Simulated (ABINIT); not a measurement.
# Te2Pd (Merenskyite) (P-3m1) in ABINIT: settings compared

Aim: see how the results for Te2Pd (Merenskyite) move with the level of theory and the settings. Levels: PW91, PBE, BLYP. Tasks: band structure.

Everything below comes from runs of ABINIT 10.8.3 (patched build). Logs are shortened: lines on timing, memory, paths and dates and some standing lists are left out, and cuts for length are marked. The log counts tension as positive stress, the text compression.

## Step 1: The crystal as given

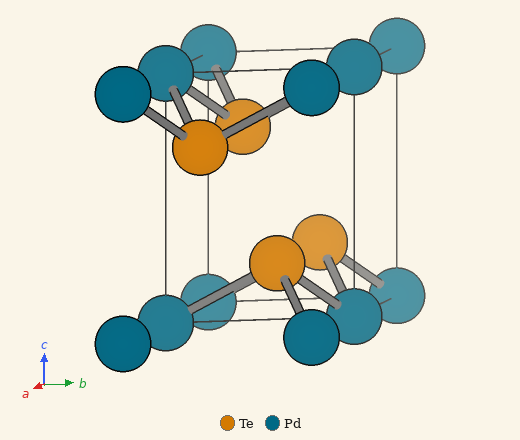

The structure, seen slightly off an axis (tellurium orange, palladium blue).

## Step 2: Band structure, PW91

The input, run.abi:

```
# Datasets: ground state, then fixed potential
ndtset 2

# Pseudopotentials
pp_dirpath "./"
pseudos "Te.GGA_PBE-JTH.xml, Pd.GGA_PBE-JTH.xml"

# Structure
acell 4.0365 4.0365 5.1262 Angstrom
rprim
     1.0000000000     0.0000000000     0.0000000000
    -0.5000000000     0.8660254038     0.0000000000
     0.0000000000     0.0000000000     1.0000000000
ntypat 2
znucl 52 46
natom 3
typat 1 1 2
xred
     0.6666666667     0.3333333333     0.7500000000
     0.3333333333     0.6666666667     0.2500000000
     0.0000000000     0.0000000000     0.0000000000

# Plane-wave basis
ecut 23.0
pawecutdg 45.0

# Exchange and correlation
ixc -109134

# Bands and occupations
occopt 3
tsmear 0.00183747

# SCF cycle
nstep 100

# Output
iomode 3
prtwf 0
prteig 0
prtebands 0
prtden1 1
prtvha1 1
prtvclmb1 1
prtpot1 1

# Dataset 1
kptopt1 1
ngkpt1 8 8 5
nshiftk1 1
shiftk1 0.0 0.0 0.0
nband1 19
tolvrs1 1.0e-9

# Dataset 2: bands along G-M-K-G-A-L-H-A
iscf2 -2
getden2 1
nband2 23
nbdbuf2 2
tolwfr2 1.0e-12
kptopt2 -7
ndivsm2 6
prteig2 1
prtvol2 -3
kptbounds2
     0.0000000000     0.0000000000     0.0000000000
     0.5000000000     0.0000000000     0.0000000000
     0.3333333333     0.3333333333     0.0000000000
     0.0000000000     0.0000000000     0.0000000000
     0.0000000000     0.0000000000     0.5000000000
     0.5000000000     0.0000000000     0.5000000000
     0.3333333333     0.3333333333     0.5000000000
     0.0000000000     0.0000000000     0.5000000000
```

Potentials or basis: JTH PAW PBE v2.0.

Run with:

```console
abinit run.abi > log 2>&1
```

run.abo:

```text
.Version 10.8.3 of ABINIT
 DATASET    1 : space group P-3 m 1 (#164); Bravais hP (primitive hexag.)
================================================================================
 Values of the parameters that define the memory need for DATASET  1.
     intxc =       0    ionmov =       0      iscf =      17    lmnmax =      18
     lnmax =       6     mgfft =      45  mpssoang =       3    mqgrid =    3001
     natom =       3  nloc_mem =       2    nspden =       1   nspinor =       1
    nsppol =       1      nsym =      12    n1xccc =       1    ntypat =       2
    occopt =       3   xclevel =       2
       mpw =        2582          nfft =       58320          nkpt =          40
 PAW method is used; the additional fine FFT grid is defined by:
   mgfftf=        60    nfftf =    138240
================================================================================
================================================================================

 DATASET    2 : space group P-3 m 1 (#164); Bravais hP (primitive hexag.)
================================================================================
 Values of the parameters that define the memory need for DATASET  2.
     intxc =       0    ionmov =       0      iscf =      -2    lmnmax =      18
     lnmax =       6     mgfft =      45  mpssoang =       3    mqgrid =    3001
     natom =       3  nloc_mem =       2    nspden =       1   nspinor =       1
    nsppol =       1      nsym =      12    n1xccc =       1    ntypat =       2
    occopt =       3   xclevel =       2
       mpw =        2605          nfft =       58320          nkpt =          64
 PAW method is used; the additional fine FFT grid is defined by:
   mgfftf=        60    nfftf =    138240
================================================================================
================================================================================

--------------------------------------------------------------------------------
------------- Echo of variables that govern the present computation ------------
--------------------------------------------------------------------------------
 -outvars: echo values of preprocessed input variables --------
            acell      7.6278795072E+00  7.6278795072E+00  9.6871140666E+00 Bohr
              amu      1.27600000E+02  1.06420000E+02
             ecut      2.30000000E+01 Hartree
           getden1          0
           getden2          1
             iscf1         17
             iscf2         -2
              ixc     -109134
           jdtset        1    2
           kptopt1          1
           kptopt2         -7
         kptrlatt        8    0    0      0    8    0      0    0    5
          kptrlen1     4.84355703E+01
          kptrlen2     3.00000000E+01
            natom           3
            nband1         19
            nband2         23
           nbdbuf1          0
           nbdbuf2          2
           ndtset           2
           ndivsm1          0
           ndivsm2          6
            ngfft          36      36      45
          ngfftdg          48      48      60
             nkpt1         40
             nkpt2         64
            nstep         100
             nsym          12
           ntypat           2
           occopt           3
        pawecutdg      4.50000000E+01 Hartree
         pawxcdev           0
        prtebands           0
           prteig1          0
           prteig2          1
           prtpot1          1
           prtpot2          0
         prtvclmb1          1
         prtvclmb2          0
           prtvha1          1
           prtvha2          0
           prtvol1          0
           prtvol2         -3
            prtwf           0
            rprim      1.0000000000E+00  0.0000000000E+00  0.0000000000E+00
                      -5.0000000000E-01  8.6602540380E-01  0.0000000000E+00
                       0.0000000000E+00  0.0000000000E+00  1.0000000000E+00
           shiftk1     0.00000000E+00  0.00000000E+00  0.00000000E+00
[... 42 lines left out ...]

================================================================================

 ----iterations are completed or convergence reached----

 Mean square residual over all n,k,spin=   73.799E-14; max=  99.876E-14
 reduced coordinates (array xred) for    3 atoms
       0.666666666667      0.333333333333      0.750000000000
       0.333333333333      0.666666666667      0.250000000000
       0.000000000000      0.000000000000      0.000000000000

 cartesian coordinates (angstrom) at end:
    1      2.01825000000000     1.16523718081290     3.84465000000000
    2     -0.00000000000000     2.33047436162580     1.28155000000000
    3      0.00000000000000     0.00000000000000     0.00000000000000
 length scales=  7.627879507227  7.627879507227  9.687114066628 bohr
              =  4.036500000000  4.036500000000  5.126200000000 angstroms
 Eigenvalues (hartree) for nkpt=  64  k points:
 kpt#   1, nband= 23, wtk=  1.00000, kpt=  0.0000  0.0000  0.0000 (reduced coord)
  -3.26311   -2.00571   -2.00571   -2.00056   -0.62991   -0.50529   -0.35381   -0.32553
  -0.32553   -0.25880   -0.25880   -0.21207   -0.13272   -0.13272   -0.09395   -0.09395
  -0.06084   -0.01230    0.06875    0.11464    0.11464    0.24460    0.24956
 kpt#   2, nband= 23, wtk=  1.00000, kpt=  0.0500  0.0000  0.0000 (reduced coord)
  -3.26311   -2.00571   -2.00571   -2.00056   -0.62897   -0.50584   -0.35273   -0.32500
  -0.32480   -0.25939   -0.25917   -0.21262   -0.14191   -0.13754   -0.09679   -0.08990
  -0.06064   -0.00436    0.07438    0.11047    0.11715    0.23136    0.23340
 kpt#   3, nband= 23, wtk=  1.00000, kpt=  0.1000  0.0000  0.0000 (reduced coord)
  -3.26311   -2.00572   -2.00571   -2.00055   -0.62617   -0.50748   -0.34954   -0.32345
  -0.32266   -0.26127   -0.26021   -0.21445   -0.16215   -0.14841   -0.10564   -0.08130
  -0.06067    0.01343    0.08464    0.10751    0.12431    0.20475    0.21318
 kpt#   4, nband= 23, wtk=  1.00000, kpt=  0.1500  0.0000  0.0000 (reduced coord)
  -3.26311   -2.00574   -2.00572   -2.00055   -0.62157   -0.51013   -0.34435   -0.32093
  -0.31926   -0.26483   -0.26170   -0.21832   -0.18352   -0.16148   -0.11893   -0.07191
  -0.06219    0.02970    0.08475    0.12632    0.13459    0.18013    0.19660
 kpt#   5, nband= 23, wtk=  1.00000, kpt=  0.2000  0.0000  0.0000 (reduced coord)
[... 225 lines left out ...]
  -0.28042   -0.26601   -0.26411   -0.20922   -0.18144   -0.15221   -0.12797   -0.10148
  -0.07490    0.06555    0.06789    0.11562    0.12886    0.12896    0.18099
 kpt#  62, nband= 23, wtk=  1.00000, kpt=  0.0556  0.0556  0.5000 (reduced coord)
  -3.26311   -2.00572   -2.00571   -2.00056   -0.59589   -0.56760   -0.32725   -0.32099
  -0.27967   -0.26285   -0.26206   -0.19322   -0.18713   -0.15540   -0.12909   -0.08064
  -0.06798    0.05976    0.07019    0.10217    0.11855    0.12658    0.17038
 kpt#  63, nband= 23, wtk=  1.00000, kpt=  0.0278  0.0278  0.5000 (reduced coord)
  -3.26311   -2.00571   -2.00571   -2.00056   -0.59831   -0.56866   -0.32391   -0.32223
  -0.27993   -0.26077   -0.26055   -0.19291   -0.17503   -0.15585   -0.14036   -0.06340
  -0.05956    0.05237    0.07532    0.08446    0.10938    0.14384    0.16450
 kpt#  64, nband= 23, wtk=  1.00000, kpt=  0.0000  0.0000  0.5000 (reduced coord)
  -3.26311   -2.00571   -2.00571   -2.00056   -0.59913   -0.56902   -0.32266   -0.32266
  -0.28010   -0.26004   -0.26004   -0.19518   -0.15750   -0.15584   -0.15584   -0.05610
  -0.05610    0.04793    0.07883    0.07883    0.10492    0.16264    0.16305

== END DATASET(S) ==============================================================
================================================================================

 -outvars: echo values of variables after computation  --------
            acell      7.6278795072E+00  7.6278795072E+00  9.6871140666E+00 Bohr
           etotal1    -1.4563450789E+02
            fcart1     1.8826692936E-28  1.0869596234E-28 -2.1473655636E-02
                      -2.3533366170E-28 -1.3586995293E-28  2.1473655636E-02
                       4.7066732340E-29  2.7173990586E-29 -0.0000000000E+00
            rprim      1.0000000000E+00  0.0000000000E+00  0.0000000000E+00
                      -5.0000000000E-01  8.6602540380E-01  0.0000000000E+00
                       0.0000000000E+00  0.0000000000E+00  1.0000000000E+00
           strten1    -2.8768270481E-04 -2.8768270600E-04 -2.2830433418E-04
                       0.0000000000E+00  0.0000000000E+00  0.0000000000E+00
           xangst      2.0182500000E+00  1.1652371808E+00  3.8446500000E+00
                      -9.6552508694E-17  2.3304743616E+00  1.2815500000E+00
                       0.0000000000E+00  0.0000000000E+00  0.0000000000E+00
             xred      6.6666666667E-01  3.3333333333E-01  7.5000000000E-01
                       3.3333333333E-01  6.6666666667E-01  2.5000000000E-01
                       0.0000000000E+00  0.0000000000E+00  0.0000000000E+00
 Calculation completed.
```

It took 3.9 min on 1 thread of Arm Neoverse V2, shared host; peak memory 0.2 GiB.

Results:

* Free energy: -3962.9168 eV
* Pressure: 7.9 GPa
* Largest force: 1.104 eV/Å
* Band gap on the k mesh: none (metal or under the smearing width)
* Valence electrons inside the program's atomic spheres: Te 3.10; Pd 17.07

Forces on the atoms (eV/Å):
```
Te   0.000  0.000 -1.104
Te   0.000  0.000  1.104
Pd   0.000  0.000  0.000
```

Levels at the corners of the path, in eV from the Fermi level:
| point | band 12 | band 13 | band 14 | band 15 | band 16 | band 17 | band 18 | band 19 |
| --- | --- | --- | --- | --- | --- | --- | --- | --- |
| Γ | -2.41 | -0.25 | -0.25 | 0.81 | 0.81 | 1.71 | 3.03 | 5.24 |
| M | -3.37 | -3.26 | -3.00 | -2.52 | 0.12 | 2.34 | 3.76 | 5.96 |
| K | -3.56 | -1.89 | -1.89 | -1.62 | -0.38 | -0.38 | 3.98 | 6.78 |
| Γ | -2.41 | -0.25 | -0.25 | 0.81 | 0.81 | 1.71 | 3.03 | 5.24 |
| A | -1.95 | -0.92 | -0.88 | -0.88 | 1.84 | 1.84 | 4.67 | 5.51 |
| L | -3.38 | -3.05 | -2.31 | -0.39 | 0.37 | 1.23 | 4.84 | 5.22 |
| H | -3.73 | -3.42 | -2.73 | -2.73 | 2.39 | 2.39 | 7.31 | 7.44 |
| A | -1.95 | -0.92 | -0.88 | -0.88 | 1.84 | 1.84 | 4.67 | 5.51 |

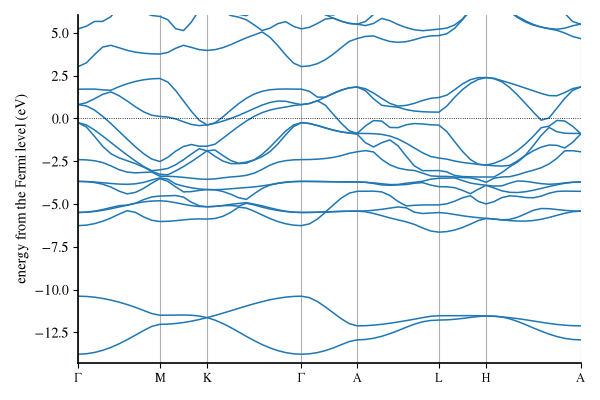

Bands along the path. Deeper bands lie below the picture.

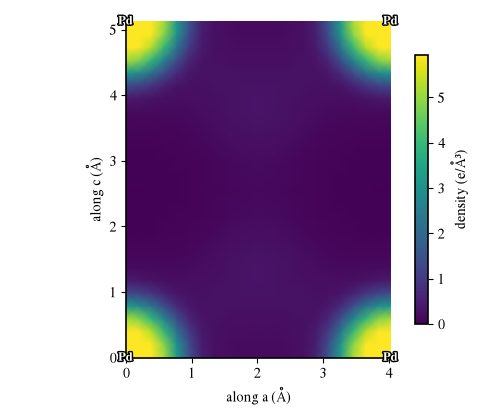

Electron density as the program wrote it (valence pseudo-density with compensation charges) in the ac plane at y = 0.000 (fractional), which holds Pd.

Caveat: the PAW data sets were made with another functional, which shifts forces and pressure a little; spin-orbit coupling is left out, which moves the levels of the heavy elements; the cell's inner coordinates are idealised or old, which leaves forces on the atoms.

[end of part 1 of 2]
